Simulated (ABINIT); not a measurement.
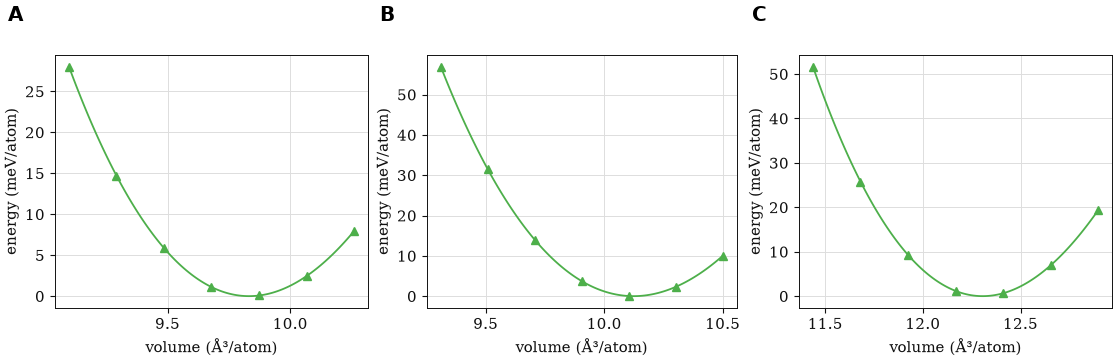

Each panel shows the energy against volume for one of these solids: HfB₂, P6/mmm (No. 191); MgB₂, P6/mmm (No. 191); ZrN, Fm-3m (No. 225).

Computed with ABINIT 10.8.3: plane-wave DFT, no spin polarisation; energies at scaled volumes of the given cell, shape and fractions fixed, counted from the fit's minimum, third-order Birch-Murnaghan fit. Level: RPBE.

> Which panel belongs to which solid?

A is MgB₂ (energy from 0.08 meV/atom to 28.00 meV/atom, V0 9.832 Å³/atom, B0 146 GPa); B is HfB₂ (energy from 0.04 meV/atom to 56.91 meV/atom, V0 10.12 Å³/atom, B0 244 GPa); C is ZrN (energy from 0.67 meV/atom to 51.63 meV/atom, V0 12.31 Å³/atom, B0 237 GPa).

For HfB₂, limits of the calculation: pressures at fixed basis lie under the slope of the energies; the cutoff is too low for a sound stress, which is left out; the atomic fractions, and in a volume scan the shape, are frozen while scaling, which makes layered, chain and framework solids too stiff.

For MgB₂, limits of the calculation: pressures at fixed basis lie under the slope of the energies; the atomic fractions, and in a volume scan the shape, are frozen while scaling, which makes layered, chain and framework solids too stiff.

For ZrN, limits of the calculation: pressures at fixed basis lie under the slope of the energies.

Run times: 3 timed runs behind this (RPBE equation of state; inputs of 2 to 3 atoms) needed 77 s to 2.5 min of wall time each, on one thread of Arm Neoverse V1 or Arm Neoverse V2. Launch command: `abinit run.abi > log 2>&1`. The hosts were shared, so the times are rough.
